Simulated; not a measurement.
## Run report: SiC, geometry relaxation (part 2 of 2)

SiC (P6₃mc, 12 atoms in the cell); DFT, PBE, plane waves, PAW, no spin polarisation; cutoff 420 eV, 12×12×2 k-mesh, Gaussian smearing of 0.02 eV. The structure derives from a Materials Project entry. The settings are looser than a standard set-up, so the numbers are not reference values.

Geometry of the input (Å; fractional positions):
```
3.0766  0.0000  0.0000
-1.5383  2.6644  0.0000
0.0000  0.0000  15.0981
Si 0.3333  0.6667  0.8330
Si 0.6667  0.3333  0.3330
Si 0.6667  0.3333  0.6665
Si 0.3333  0.6667  0.1665
Si 0.0000  0.0000  0.4997
Si 0.0000  0.0000  0.9997
C  0.0000  0.0000  0.8744
C  0.0000  0.0000  0.3744
C  0.3333  0.6667  0.7080
C  0.6667  0.3333  0.2080
C  0.6667  0.3333  0.5415
C  0.3333  0.6667  0.0415
```

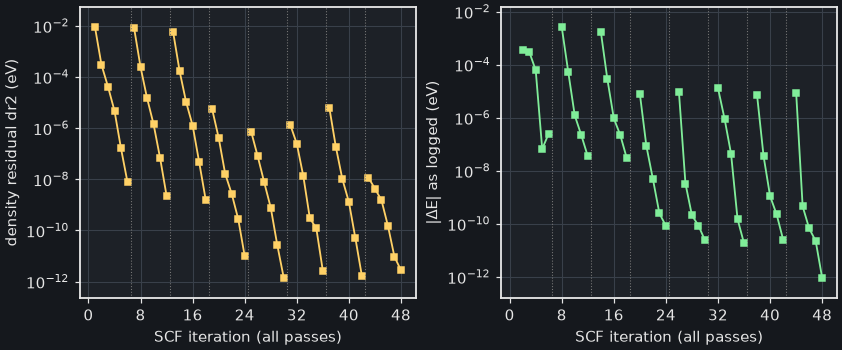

Convergence of the self-consistent field: density residual dr2 and size of the energy change against the SCF iteration. The dotted lines part the SCF passes of the relaxation: geometry steps, rejected trials and re-solves on a re-selected basis. The 8 passes take 6 iterations each, 48 in all.

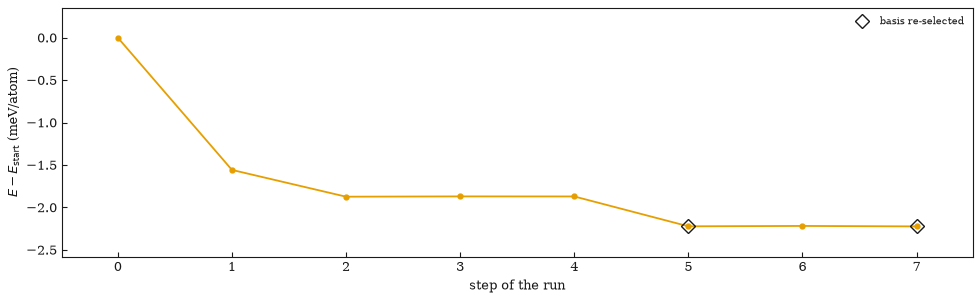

Progress of the relaxation, step by step (the first geometry is step 0 here and step 1 in the log).

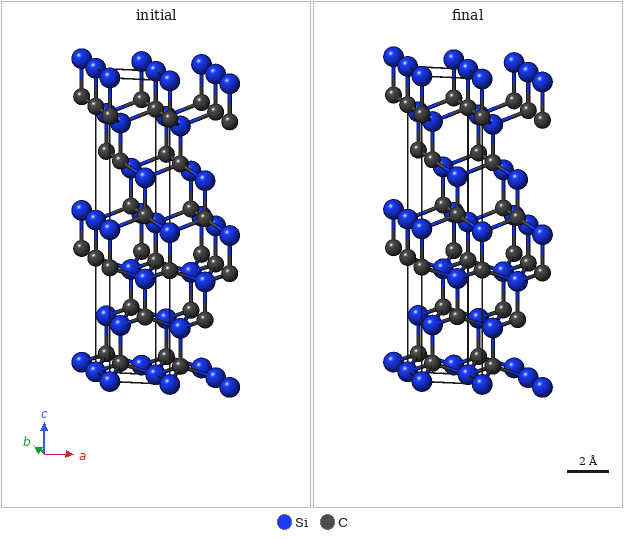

Before (left) and after (right) the relaxation, at one scale (ball-and-stick view of the cell of the calculation, repeated 2 × 2 × 1, seen slightly off an axis). No atom moves by more than 0.005 Å relative to the cell. The drawn cell changes as follows: a = b 3.077 → 3.095 Å (+0.6 %), c 15.098 → 15.187 Å (+0.6 %); the volume changes by +1.8 %. Distances before and after: Si1–C7 1.883 → 1.894 Å, Si1–C9 1.887 → 1.898 Å. The space group stays P6_3mc (No. 186). The energy falls by 2.2 meV per atom in 5 geometry steps. The largest force component goes from 0.0088 to under 0.0001 eV/Å. Pressure: 3.92 GPa at the start and 0.00 GPa at the end. The energy change given includes the shifts at the re-selections in mid-walk, which come without any move. A last SCF at the same geometry on a re-selected plane-wave basis shifts the energy by next to nothing (0.0 meV per atom). (Atoms are counted from 1 in the order of the input.)

```
basis re-selected at this cell: Δ(F+E_penalty+E_count) = -6.399e-5 eV, ΔP = +0.000 GPa vs the last step (what re-selecting the basis moved, of the pressure what is left beyond the Pulay correction that the steps carried, after the strain that the cell walked since its last selection, with what the two solves' SCF thresholds leave and, on support functions, any second-order correction that the steps lacked; it is no measure of the basis error at this ecutwfc). This SCF's stress stands 1.55e-3 GPa from its target on what of the cell is left free (relax.cell.stress_tol is 5.00e-2 GPa) and its largest allowed force component is 7.09e-5 eV/Å (relax.f_tol is 5.00e-3 eV/Å): within both
SCF converged after 6 iterations
Free energy (F): -5322.969586 eV
Harris-Foulkes:  -5322.969586 eV  (|F-HF|=3.64e-12)
Internal energy: -5322.969586 eV  (E = F + TS)
E sigma→0 (E₀):  -5322.969586 eV
Fermi energy:    10.356643 eV
--- Per-component energies (eV) ---
  E_band       = 165.141915
  E_kinetic    = 809.593038
  E_local      = -633.370430  (includes V_loc(G=0)·N_el)
  E_nonlocal   = 309.949392
  E_hartree    = 194.021660
  E_xc         = -631.496958
  E_vxc        = -654.242355  (∫ρ·V_xc dr)
  E_paw        = -3672.107932  (= ΣΔE_a)
  E_vpaw       = -54.831129  (= ΣTr[D̂ρ^β])
  E_aug_tail   = 0.000071  (compensation charges beyond the density's cutoff)
  E_ewald      = -1699.558426
  E_smearing   = -0.000000  (= −TS)
  E_closure    = -0.000000  (closes the sum)
  Σ components = -5322.969586   (vs F -5322.969586, Δ=0.00e0)
--- Forces (eV/Å), atoms counted from 1 ---
  atom   1  Si    -0.00000000     0.00000000     0.00006676
  atom   2  Si     0.00000000    -0.00000000     0.00006676
  atom   3  Si     0.00000000     0.00000000     0.00006325
  atom   4  Si    -0.00000000    -0.00000000     0.00006325
  atom   5  Si     0.00000000     0.00000000     0.00006114
  atom   6  Si    -0.00000000    -0.00000000     0.00006114
  atom   7  C      0.00000000    -0.00000000    -0.00005834
  atom   8  C      0.00000000     0.00000000    -0.00005834
  atom   9  C      0.00000000    -0.00000000    -0.00007102
  atom  10  C      0.00000000     0.00000000    -0.00007102
  atom  11  C     -0.00000000    -0.00000000    -0.00006230
  atom  12  C      0.00000000     0.00000000    -0.00006230
  max |Σ_I F_I| component: 9.98e-7 eV/Å
--- Stress (GPa, compression-positive) ---
        0.000665      -0.000000       0.000000
       -0.000000       0.000665      -0.000000
        0.000000      -0.000000       0.001554
  P = ⅓ Tr σ = 0.0010 GPa (0.010 kbar)
--- Band table (eV; the first three rows and the last of 38) ---
  k-point 0: bands = ["-6.0000", "-5.4845", "-5.4495", "-3.9745", "-3.9458", "-2.4878", "0.8367", "3.1448", "3.1829", "6.9243", "6.9510", "8.2006", "8.2006", "8.3870", "8.3870", "8.4936", "8.4936", "8.9603", "8.9603", "9.0407", "9.0407", "9.3060", "9.3413", "9.3413", "14.3877", "14.5596", "14.9615", "15.4597", "15.4702", "15.8716", "16.1801", "16.1801", "16.4105", "16.4105", "16.5990", "16.7087"]
  k-point 1: bands = ["-5.8659", "-5.8659", "-4.8185", "-4.8185", "-3.0181", "-3.0181", "1.5843", "1.5843", "5.0292", "5.0292", "8.2594", "8.2594", "8.2594", "8.2594", "8.5772", "8.5772", "8.7065", "8.7065", "8.7065", "8.7065", "9.2460", "9.2460", "9.2460", "9.2460", "14.4549", "14.4549", "15.1947", "15.1947", "15.8261", "15.8261", "16.2740", "16.2740", "16.2740", "16.2740", "16.6012", "16.6012"]
  k-point 2: bands = ["-5.8808", "-5.3670", "-5.3316", "-3.8629", "-3.8340", "-2.3873", "0.9452", "3.2212", "3.2597", "6.8713", "6.9069", "7.5219", "7.7910", "7.8913", "7.9662", "8.2063", "8.2868", "8.5157", "8.5977", "8.8669", "8.8941", "8.9299", "9.2290", "9.2928", "14.7108", "14.9039", "15.1527", "15.6184", "15.6811", "15.8613", "16.0019", "16.1705", "16.4441", "16.4625", "16.5920", "16.6252"]
  k-point 37: bands = ["-1.5266", "-1.5266", "-1.3979", "-1.3979", "-1.3575", "-1.3575", "1.9288", "1.9288", "2.0959", "2.0959", "2.4886", "2.4886", "3.6091", "3.6091", "4.1461", "4.1461", "4.5650", "4.5650", "6.3225", "6.3225", "6.7317", "6.7317", "7.1016", "7.1016", "13.0081", "13.0081", "13.6616", "13.6616", "14.7599", "14.7599", "16.6364", "16.6364", "17.8285", "17.8285", "18.4969", "18.4969"]
--- Relaxed structure (6 steps of the walk, 6 accepted, 2 SCFs on fresh bases) ---
  F+E_penalty+E_count = -5322.96958580 eV   max|allowed force component| = 7.093e-5 eV/Å   (the final SCF, on the basis selected at the relaxed cell)
  cell:  # Å, volume = 125.9830 Å³
    - [3.0950015870234986, 2.9039974982532757e-9, -3.964509479444411e-35]
    - [-1.547500796026685, 2.6803499976635052, -3.5962053235935323e-35]
    - [-1.9455271920106122e-34, -1.2161051254124314e-34, 15.18657096303845]
  atoms:
    - { symbol: Si, position: [0.3333333333333333, 0.6666666666666667, 0.8329927010155002] }
    - { symbol: Si, position: [0.6666666666666665, 0.33333333333333337, 0.3329927010155002] }
    - { symbol: Si, position: [0.6666666666666665, 0.33333333333333337, 0.6665012399330278] }
    - { symbol: Si, position: [0.3333333333333333, 0.6666666666666667, 0.16650123993302782] }
    - { symbol: Si, position: [5.7510352652272855e-34, 2.332630682482775e-33, 0.49972302540124913] }
    - { symbol: Si, position: [-9.949349082709217e-34, -2.1428885905356792e-33, 0.999723025401249] }
    - { symbol: C, position: [-4.703876743832902e-34, 1.326693528480593e-33, 0.8743713552906962] }
    - { symbol: C, position: [6.360968953227419e-34, -1.468246448503587e-33, 0.37437135529069643] }
    - { symbol: C, position: [0.3333333333333333, 0.6666666666666667, 0.7079991939269984] }
    - { symbol: C, position: [0.6666666666666665, 0.33333333333333337, 0.2079991939269983] }
    - { symbol: C, position: [0.6666666666666665, 0.33333333333333337, 0.5415134844325276] }
    - { symbol: C, position: [0.3333333333333333, 0.6666666666666667, 0.04151348443252779] }
```

## Trajectory as extended XYZ (Å, eV, eV/Å), 8 frames, from step=1 to step=8
```
12
Lattice="3.0766 0.0000 0.0000 -1.5383 2.6644 0.0000 0.0000 0.0000 15.0981" Properties=species:S:1:pos:R:3:forces:R:3 step=1 energy=-5322.94291 pressure_GPa=3.92
Si    0.0000    1.7763   12.5765    0.0000   0.0000   0.0023
Si    1.5383    0.8881    5.0275    0.0000   0.0000   0.0023
Si    1.5383    0.8881   10.0629    0.0000   0.0000   0.0009
Si    0.0000    1.7763    2.5138    0.0000   0.0000   0.0009
Si    0.0000    0.0000    7.5450    0.0000   0.0000  -0.0088
Si    0.0000    0.0000   15.0940    0.0000   0.0000  -0.0088
C     0.0000    0.0000   13.2013    0.0000   0.0000   0.0063
C     0.0000    0.0000    5.6522    0.0000   0.0000   0.0063
C     0.0000    1.7763   10.6894    0.0000   0.0000   0.0008
C     1.5383    0.8881    3.1404    0.0000   0.0000   0.0008
C     1.5383    0.8881    8.1759    0.0000   0.0000  -0.0014
C     0.0000    1.7763    0.6269    0.0000   0.0000  -0.0014
12
Lattice="3.0865 0.0000 0.0000 -1.5433 2.6730 0.0000 0.0000 0.0000 15.1438" Properties=species:S:1:pos:R:3:forces:R:3 step=2 energy=-5322.96160 pressure_GPa=1.77
Si    0.0000    1.7820   12.6148    0.0000   0.0000  -0.0028
Si    1.5433    0.8910    5.0429    0.0000   0.0000  -0.0028
Si    1.5433    0.8910   10.0934    0.0000   0.0000  -0.0015
Si    0.0000    1.7820    2.5215    0.0000   0.0000  -0.0015
Si    0.0000    0.0000    7.5678    0.0000   0.0000  -0.0052
Si    0.0000    0.0000   15.1397    0.0000   0.0000  -0.0052
C     0.0000    0.0000   13.2411    0.0000   0.0000   0.0058
C     0.0000    0.0000    5.6692    0.0000   0.0000   0.0058
C     0.0000    1.7820   10.7217    0.0000   0.0000   0.0019
C     1.5433    0.8910    3.1498    0.0000   0.0000   0.0019
C     1.5433    0.8910    8.2005    0.0000   0.0000   0.0017
C     0.0000    1.7820    0.6286    0.0000   0.0000   0.0017
12
Lattice="3.0944 0.0000 0.0000 -1.5472 2.6798 0.0000 0.0000 0.0000 15.1861" Properties=species:S:1:pos:R:3:forces:R:3 step=3 energy=-5322.96539 pressure_GPa=0.04
Si    0.0000    1.7865   12.6498    0.0000   0.0000   0.0003
Si    1.5472    0.8933    5.0568    0.0000   0.0000   0.0003
Si    1.5472    0.8933   10.1215    0.0000   0.0000  -0.0003
Si    0.0000    1.7865    2.5285    0.0000   0.0000  -0.0003
Si    0.0000    0.0000    7.5888    0.0000   0.0000  -0.0002
Si    0.0000    0.0000   15.1819    0.0000   0.0000  -0.0002
C     0.0000    0.0000   13.2783    0.0000   0.0000   0.0001
C     0.0000    0.0000    5.6853    0.0000   0.0000   0.0001
C     0.0000    1.7865   10.7518    0.0000   0.0000   0.0004
C     1.5472    0.8933    3.1587    0.0000   0.0000   0.0004
C     1.5472    0.8933    8.2235    0.0000   0.0000  -0.0002
C     0.0000    1.7865    0.6305    0.0000   0.0000  -0.0002
12
Lattice="3.0949 0.0000 0.0000 -1.5475 2.6803 0.0000 0.0000 0.0000 15.1833" Properties=species:S:1:pos:R:3:forces:R:3 step=4 energy=-5322.96535 pressure_GPa=-0.00
Si    0.0000    1.7869   12.6477    0.0000   0.0000  -0.0014
Si    1.5475    0.8934    5.0560    0.0000   0.0000  -0.0014
Si    1.5475    0.8934   10.1198    0.0000   0.0000  -0.0013
Si    0.0000    1.7869    2.5281    0.0000   0.0000  -0.0013
Si    0.0000    0.0000    7.5875    0.0000   0.0000  -0.0018
Si    0.0000    0.0000   15.1792    0.0000   0.0000  -0.0018
C     0.0000    0.0000   13.2757    0.0000   0.0000   0.0014
C     0.0000    0.0000    5.6841    0.0000   0.0000   0.0014
C     0.0000    1.7869   10.7497    0.0000   0.0000   0.0010
C     1.5475    0.8934    3.1580    0.0000   0.0000   0.0010
C     1.5475    0.8934    8.2218    0.0000   0.0000   0.0021
C     0.0000    1.7869    0.6302    0.0000   0.0000   0.0021
12
Lattice="3.0947 0.0000 0.0000 -1.5474 2.6801 0.0000 0.0000 0.0000 15.1853" Properties=species:S:1:pos:R:3:forces:R:3 step=5 energy=-5322.96535 pressure_GPa=0.00
Si    0.0000    1.7867   12.6492    0.0000   0.0000   0.0001
Si    1.5474    0.8934    5.0566    0.0000   0.0000   0.0001
Si    1.5474    0.8934   10.1210    0.0000   0.0000   0.0003
Si    0.0000    1.7867    2.5284    0.0000   0.0000   0.0003
Si    0.0000    0.0000    7.5884    0.0000   0.0000   0.0005
Si    0.0000    0.0000   15.1810    0.0000   0.0000   0.0005
C     0.0000    0.0000   13.2776    0.0000   0.0000  -0.0003
C     0.0000    0.0000    5.6849    0.0000   0.0000  -0.0003
C     0.0000    1.7867   10.7512    0.0000   0.0000  -0.0002
C     1.5474    0.8934    3.1585    0.0000   0.0000  -0.0002
C     1.5474    0.8934    8.2230    0.0000   0.0000  -0.0004
C     0.0000    1.7867    0.6304    0.0000   0.0000  -0.0004
12
Lattice="3.0947 0.0000 0.0000 -1.5474 2.6801 0.0000 0.0000 0.0000 15.1853" Properties=species:S:1:pos:R:3:forces:R:3 step=6 energy=-5322.96957 pressure_GPa=0.06
Si    0.0000    1.7867   12.6492    0.0000   0.0000   0.0001
Si    1.5474    0.8934    5.0566    0.0000   0.0000   0.0001
Si    1.5474    0.8934   10.1210    0.0000   0.0000   0.0003
Si    0.0000    1.7867    2.5284    0.0000   0.0000   0.0003
Si    0.0000    0.0000    7.5884    0.0000   0.0000   0.0005
Si    0.0000    0.0000   15.1810    0.0000   0.0000   0.0005
C     0.0000    0.0000   13.2776    0.0000   0.0000  -0.0003
C     0.0000    0.0000    5.6849    0.0000   0.0000  -0.0003
C     0.0000    1.7867   10.7512    0.0000   0.0000  -0.0002
C     1.5474    0.8934    3.1585    0.0000   0.0000  -0.0002
C     1.5474    0.8934    8.2230    0.0000   0.0000  -0.0004
C     0.0000    1.7867    0.6304    0.0000   0.0000  -0.0004
12
Lattice="3.0950 0.0000 0.0000 -1.5475 2.6803 0.0000 0.0000 0.0000 15.1866" Properties=species:S:1:pos:R:3:forces:R:3 step=7 energy=-5322.96952 pressure_GPa=0.00
Si    0.0000    1.7869   12.6503    0.0000   0.0000   0.0001
Si    1.5475    0.8934    5.0570    0.0000   0.0000   0.0001
Si    1.5475    0.8934   10.1219    0.0000   0.0000   0.0001
Si    0.0000    1.7869    2.5286    0.0000   0.0000   0.0001
Si    0.0000    0.0000    7.5891    0.0000   0.0000   0.0001
Si    0.0000    0.0000   15.1824    0.0000   0.0000   0.0001
C     0.0000    0.0000   13.2787    0.0000   0.0000  -0.0001
C     0.0000    0.0000    5.6854    0.0000   0.0000  -0.0001
C     0.0000    1.7869   10.7521    0.0000   0.0000  -0.0001
C     1.5475    0.8934    3.1588    0.0000   0.0000  -0.0001
C     1.5475    0.8934    8.2237    0.0000   0.0000  -0.0001
C     0.0000    1.7869    0.6304    0.0000   0.0000  -0.0001
12
Lattice="3.0950 0.0000 0.0000 -1.5475 2.6803 0.0000 0.0000 0.0000 15.1866" Properties=species:S:1:pos:R:3:forces:R:3 step=8 energy=-5322.96959 pressure_GPa=0.00
Si    0.0000    1.7869   12.6503    0.0000   0.0000   0.0001
Si    1.5475    0.8934    5.0570    0.0000   0.0000   0.0001
Si    1.5475    0.8934   10.1219    0.0000   0.0000   0.0001
Si    0.0000    1.7869    2.5286    0.0000   0.0000   0.0001
Si    0.0000    0.0000    7.5891    0.0000   0.0000   0.0001
Si    0.0000    0.0000   15.1824    0.0000   0.0000   0.0001
C     0.0000    0.0000   13.2787    0.0000   0.0000  -0.0001
C     0.0000    0.0000    5.6854    0.0000   0.0000  -0.0001
C     0.0000    1.7869   10.7521    0.0000   0.0000  -0.0001
C     1.5475    0.8934    3.1588    0.0000   0.0000  -0.0001
C     1.5475    0.8934    8.2237    0.0000   0.0000  -0.0001
C     0.0000    1.7869    0.6304    0.0000   0.0000  -0.0001
```

Timing: the PBE cell relaxation behind this (12 atoms in its input) took 47 s of wall time on 4 threads of Intel Xeon at 2.7 GHz, with a peak memory of 0.53 GiB. The command was `dft run input.yaml --threads 4 --pin off --max-ram 8192MiB --backend cpu --events-out ev --progress --plain --runs-dir out`. The host was shared, so the time is rough. The program was a development build.
